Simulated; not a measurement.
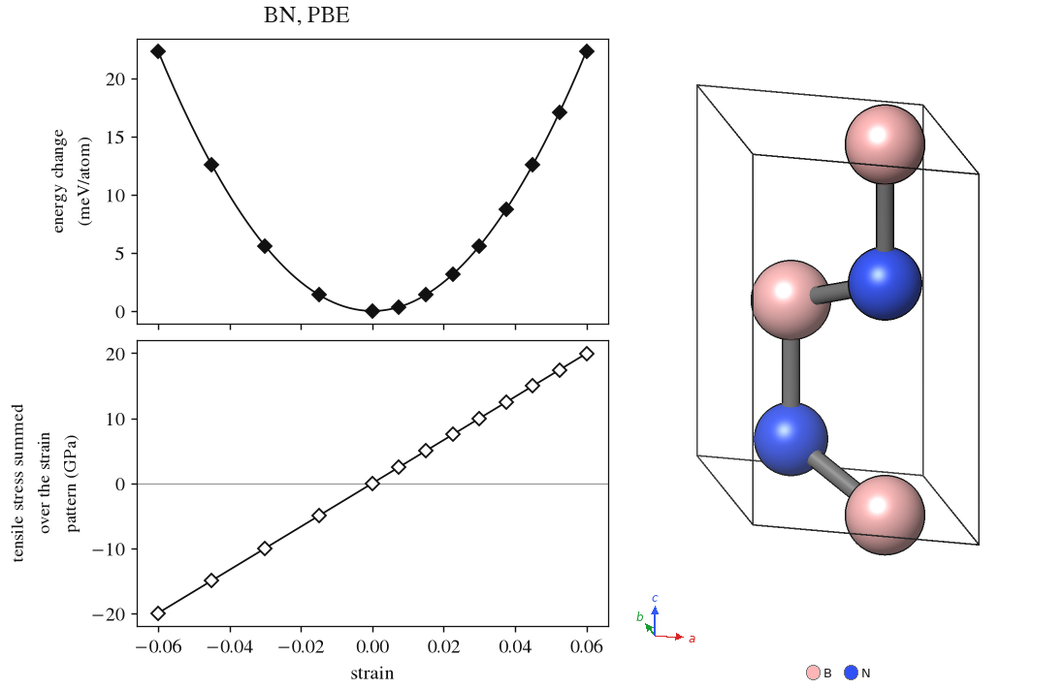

The plot gives the computed energy change and tensile stress summed over the strain pattern against strain for BN, space group P6_3mc (No. 186). The cell is drawn beside the plot.

Cell as given: a = 2.555 Å, b = 2.555 Å, c = 4.225 Å, α = 90.00°, β = 90.00°, γ = 120.00°; 4 atoms.

Method: homogeneous strain of a crystal along one Voigt pattern with engineering shear, fractional coordinates fixed, by plane-wave density functional theory with PAW datasets, free energies less that of the undisturbed cell; scalar-relativistic. Level: PBE, no spin polarisation.

```
       setting                                                          value
   wave cutoff                                                         420 eV
        k mesh                                                        12×12×6
   occupations                                                       Gaussian
smearing width                                                        0.05 eV
       k shift                                         (0, 0, 0) (mesh steps)
         start                                                        relaxed
strain pattern  (0, 0, 0, 0, 1, 0) (xx yy zz yz xz xy with engineering shear)
```

The points at strain −0.045, −0.015, 0.03 and 0.06 follow from computed ones by symmetry.

The numbers behind the figure:

```csv
strain,energy change (meV/atom),tensile stress summed over the strain pattern (GPa)
-0.0600,22.30,-19.9
-0.0450,12.56,-15.0
-0.0300,5.57,-10.0
-0.0150,1.39,-5.0
0.0000,0.00,0.0
0.0075,0.34,2.5
0.0150,1.39,5.0
0.0225,3.13,7.5
0.0300,5.57,10.0
0.0375,8.72,12.5
0.0450,12.56,15.0
0.0525,17.08,17.5
0.0600,22.30,19.9
```

Cost: 9 of the runs behind this (PBE single point; inputs of 4 atoms) took 1.5 to 7.7 s of wall time each (median 7.6 s), on 1 to 2 threads of Arm Neoverse V1 or Intel Xeon Platinum 8259CL (Skylake/Cascade Lake). Launch command of the longest: `dft run input.yaml --threads 1 --pin off --max-ram 2560MiB --backend cpu --events-out ev --progress --plain --runs-dir out`. The hosts were shared, and the program was a development build.
